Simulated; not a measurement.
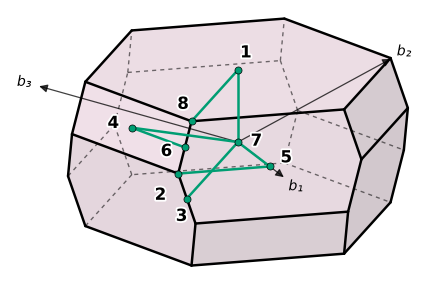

For TaTi, coordinates from a relaxation with the program, DFT PBE, scalar-relativistic, plane waves, PAW; the starting structure was generated, so it need not be a known form of this composition: the first Brillouin zone of a rhombohedral lattice (hR; extended symbol hR1) is drawn with its special points numbered. Symmetry computed with spglib at a tolerance of 0.002 Å; standard conventional cell.

a = 2.948 Å, b = 2.948 Å, c = 14.415 Å, α = 90.00°, β = 90.00°, γ = 120.00°.

Labels and path follow the convention of Hinuma et al. (2017), as computed by seekpath; the arrows show the directions of the reciprocal primitive vectors b₁, b₂, b₃, in which coordinates are given.

> Which special point is each number?

```json
{"no.": "1", "label": "T", "coordinates": "(1/2, 1/2, 1/2)"}
{"no.": "2", "label": "H₀", "coordinates": "(1/2, −0.188, 0.188)"}
{"no.": "3", "label": "S₀", "coordinates": "(0.344, −0.344, 0)"}
{"no.": "4", "label": "F", "coordinates": "(1/2, 0, 1/2)"}
{"no.": "5", "label": "L", "coordinates": "(1/2, 0, 0)"}
{"no.": "6", "label": "S₂", "coordinates": "(0.656, 0, 0.344)"}
{"no.": "7", "label": "Γ", "coordinates": "(0, 0, 0)"}
{"no.": "8", "label": "H₂", "coordinates": "(0.812, 0.188, 1/2)"}
```

Run time: the PBE cell relaxation behind this (2 atoms in its input) took 83 s of wall time on one thread (processor not recorded). The program was a development build.
